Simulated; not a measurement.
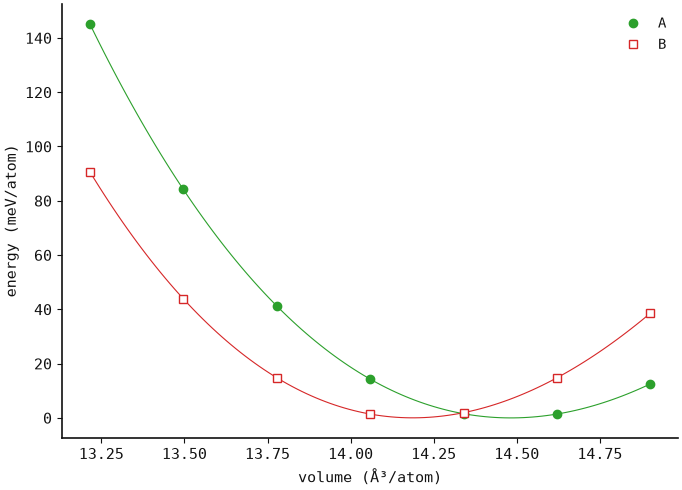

The figure compares two calculations of the energy against volume, each curve from its own zero. The first is for Ir, space group Fm-3m (No. 225).

The cell holds 1 atom.

How it was computed, with an electronic-structure code: plane-wave DFT, no spin polarisation; energies at scaled volumes of the given cell, shape and fractions fixed, counted from the fit's minimum, third-order Birch-Murnaghan fit. Level: r2SCAN.

- k mesh: 12×12×12
- occupations: Fermi–Dirac
- smearing width: 0.05 eV
- potentials: built-in PAW
- wave cutoff: 500 eV
- density cutoff: 2000 eV

In the second, the level changes from r2SCAN to PBE. The second calculation uses wave cutoff 420.0 eV.

Which of A and B is the second calculation, and what did the change do?

A. The equilibrium volume rises from 14.19 to 14.48 Å³/atom (+2.0 %) and the bulk modulus falls from 379 to 349 GPa (−7.9 %).

V0 and the bulk modulus come from third-order Birch–Murnaghan fits.

Timing: 16 timed runs behind this needed 0.58 to 10 s of wall time each (median 1.2 s), on 2 threads of Arm Neoverse V1. The hosts were shared with other jobs. The program was a development build.
